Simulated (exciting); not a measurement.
# Be (Beryllium) (P6_3/mmc) in exciting: reference runs

Reference runs on Be (Beryllium): the cell as given.

All numbers are computed with exciting sodium; they aren't measurements. Logs are shortened: lines on timing, memory, paths and dates and some standing lists are left out, and cuts for length are marked.

## Step 1: The crystal as given

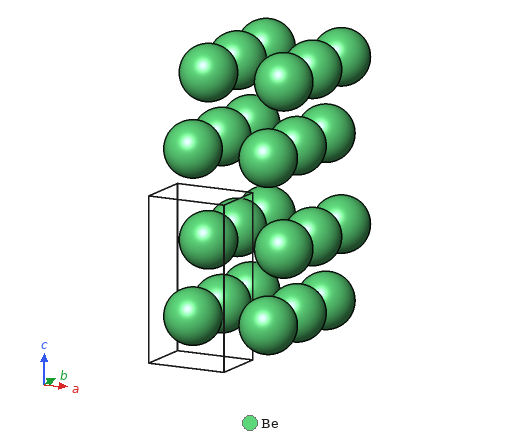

The structure, seen slightly off an axis (beryllium green).

## Step 2: Single point, PBEsol

input.xml reads:

```xml
<input>
  <title>Be</title>
  <structure speciespath="./" tshift="false">
    <crystal scale="1">
      <basevect>4.318591112607 0.000000000000 0.000000000000</basevect>
      <basevect>-2.159295556304 3.740009612135 0.000000000000</basevect>
      <basevect>0.000000000000 0.000000000000 6.773156375884</basevect>
    </crystal>
    <species speciesfile="Be.xml" rmt="1.45">
      <atom coord="0.666666666700 0.333333333300 0.750000000000"/>
      <atom coord="0.333333333300 0.666666666700 0.250000000000"/>
    </species>
  </structure>
  <groundstate do="fromscratch" ngridk="13 13 8" rgkmax="7" gmaxvr="14" lmaxapw="10" lmaxmat="10" lmaxvr="8" xctype="GGA_PBE_SOL" stype="Fermi Dirac" swidth="0.00183747" nempty="10" ValenceRelativity="iora*" epsengy="1e-05" epspot="1e-05" maxscl="60" tforce="true" outputlevel="normal"/>
</input>
```

Potentials or basis: all-electron LAPW+lo, shipped species files, valence relativity iora*.

Run with:

```sh
$ OMP_NUM_THREADS=1 exciting_smp
```

INFO.OUT:

```text
================================================================================
EXCITING SODIUM started
[... 10 lines left out ...]

 Lattice vectors (cartesian) :
      4.3185911126      0.0000000000      0.0000000000
     -2.1592955563      3.7400096121      0.0000000000
      0.0000000000      0.0000000000      6.7731563759

 Reciprocal lattice vectors (cartesian) :
      1.4549155369      0.8399958769     -0.0000000000
      0.0000000000      1.6799917537      0.0000000000
      0.0000000000     -0.0000000000      0.9276598617

 Unit cell volume                           :     109.3971247149
 Brillouin zone volume                      :       2.2674290032

 Species :    1 (Be)
     parameters loaded from                 :    Be.xml
     name                                   :    beryllium
     nuclear charge                         :      -4.00000000
     electronic charge                      :       4.00000000
     atomic mass                            :   16428.20279000
     muffin-tin radius                      :       1.45000000
     # of radial points in muffin-tin       :     250

     atomic positions (lattice) :
       1 :   0.66666667  0.33333333  0.75000000
       2 :   0.33333333  0.66666667  0.25000000

 Total number of atoms per unit cell        :       2

 Spin treatment                             :    spin-unpolarised

 Number of Bravais lattice symmetries       :      24
 Number of crystal symmetries               :      12

 k-point grid                               :      13   13    8
 Total number of k-points                   :     147
 k-point set is reduced with crystal symmetries

 R^MT_min * |G+k|_max (rgkmax)              :       7.00000000
 Species with R^MT_min                      :       1 (Be)
 Maximum |G+k| for APW functions            :       4.82758621
 Maximum |G| for potential and density      :      14.00000000

 G-vector grid sizes                        :      20    20    32
 Total number of G-vectors                  :    5095

 Maximum angular momentum used for
     APW functions                          :      10
     computing H and O matrix elements      :      10
     potential and density                  :       8
     inner part of muffin-tin               :       2

 Total nuclear charge                       :      -8.00000000
 Total electronic charge                    :       8.00000000
 Total core charge                          :       4.00000000
 Total valence charge                       :       4.00000000

 Number of empty states                     :      10
 Total number of valence states             :      13

 Maximum Hamiltonian size                   :     223
 Maximum number of plane-waves              :     221
 Total number of local-orbitals             :       2

 Exchange-correlation type                  :      22
     PBEsol, Phys. Rev. Lett. 100, 136406 (2008)
     Generalised gradient approximation (GGA)

 Smearing scheme                            :    Fermi-Dirac
 Smearing width                             :       0.00183747

[... 17 lines left out ...]
+ SCF iteration number :    1                                                  +
++++++++++++++++++++++++++++++++++++++++++++++++++++++++++++++++++++++++++++++++
 Total energy                               :       -29.28459351
 _______________________________________________________________
 Fermi energy                               :         0.26472144
 Kinetic energy                             :        29.11540446
 Coulomb energy                             :       -52.77317807
 Exchange energy                            :        -5.32501462
 Correlation energy                         :        -0.30180528

 DOS at Fermi energy (states/Ha/cell)       :         3.36096645

 Electron charges :
     core                                   :         4.00000000
     core leakage                           :         0.01444738
     valence                                :         4.00000000
     interstitial                           :         3.13812879
     charge in muffin-tin spheres :
                  atom     1    Be          :         2.43093561
                  atom     2    Be          :         2.43093561
     total charge in muffin-tins            :         4.86187121
     total charge                           :         8.00000000
[... 217 lines left out ...]
 Electron charges :
     core                                   :         4.00000000
     core leakage                           :         0.01427400
     valence                                :         4.00000000
     interstitial                           :         3.13786048
     charge in muffin-tin spheres :
                  atom     1    Be          :         2.43106976
                  atom     2    Be          :         2.43106976
     total charge in muffin-tins            :         4.86213952
     total charge                           :         8.00000000

 RMS change in effective potential (target) :  0.889340E-07  ( 0.100000E-04)
 Absolute change in total energy   (target) :  0.352525E-06  ( 0.100000E-04)
 Charge distance                   (target) :  0.185220E-06  ( 0.100000E-04)
 Abs. change in max-nonIBS-force   (target) :  0.352324E-06  ( 0.500000E-04)

++++++++++++++++++++++++++++++++++++++++++++++++++++++++++++++++++++++++++++++++
| Convergency criteria checked for the last 2 iterations                       +
| Convergence targets achieved. Performing final SCF iteration                 +
++++++++++++++++++++++++++++++++++++++++++++++++++++++++++++++++++++++++++++++++
 Total energy                               :       -29.36223638
 _______________________________________________________________
 Fermi energy                               :         0.26291881
 Kinetic energy                             :        29.08600180
 Coulomb energy                             :       -52.81746308
 Exchange energy                            :        -5.32895724
 Correlation energy                         :        -0.30181787

 DOS at Fermi energy (states/Ha/cell)       :         3.45926279

 Electron charges :
     core                                   :         4.00000000
     core leakage                           :         0.01427400
     valence                                :         4.00000000
     interstitial                           :         3.13786048
     charge in muffin-tin spheres :
                  atom     1    Be          :         2.43106976
                  atom     2    Be          :         2.43106976
     total charge in muffin-tins            :         4.86213952
     total charge                           :         8.00000000

++++++++++++++++++++++++++++++++++++++++++++++++++++++++++++++++++++++++++++++++
+ Self-consistent loop stopped                                                 +
++++++++++++++++++++++++++++++++++++++++++++++++++++++++++++++++++++++++++++++++
 STATE.OUT is written

--------------------------------------------------------------------------------
- Writing atomic positions and forces                                          -
--------------------------------------------------------------------------------

 Atomic positions (lattice) :
 atom     1  Be  :     0.66666667    0.33333333    0.75000000
 atom     2  Be  :     0.33333333    0.66666667    0.25000000

 Total atomic forces including IBS (cartesian) :
 atom     1  Be  :     0.00000000    0.00000000    0.00000011
 atom     2  Be  :    -0.00000000   -0.00000000   -0.00000011

 Atomic force components including IBS (cartesian) :
 atom     1  Be  :     0.00000000    0.00000000    0.00000001   HF force
                 :     0.00000000   -0.00000000    0.00000011   core correction
                 :    -0.00000000    0.00000000   -0.00000002   IBS correction
 atom     2  Be  :    -0.00000000   -0.00000000   -0.00000001   HF force
                 :    -0.00000000    0.00000000   -0.00000011   core correction
                 :     0.00000000   -0.00000000    0.00000002   IBS correction

********************************************************************************
[... 7 lines left out ...]
| EXCITING SODIUM stopped                                                      =
================================================================================
```

WARNINGS.OUT:

```text
Inversion symmetry is present. Consider using input%groundstate%solver%type = "inversionsymmetry"
```

It took 87 s on 1 thread of Arm Neoverse V2, shared host; peak memory 0.12 GiB.

Results:

```yaml
Free_energy: -798.9882 eV
Band_gap_on_the_k_mesh: none (metal or under the smearing width)
All_electrons_inside_the_program's_atomic_spheres: Be 2.43 (radii Be 1.45 bohr)
```

Levels at points of the mesh, in eV from the Fermi level:
| k point | band 1 | band 2 | band 3 | band 4 | band 5 | band 6 |
| --- | --- | --- | --- | --- | --- | --- |
| (0.00, 0.00, 0.00) | -11.04 | -4.17 | 1.26 | 15.77 | 15.77 | 18.60 |
| (0.00, 0.00, 0.50) | -8.90 | -8.90 | 10.78 | 10.78 | 17.41 | 17.41 |

Caveat: the log's total energy holds no entropy term; the free energy is that total less TS from the occupations.
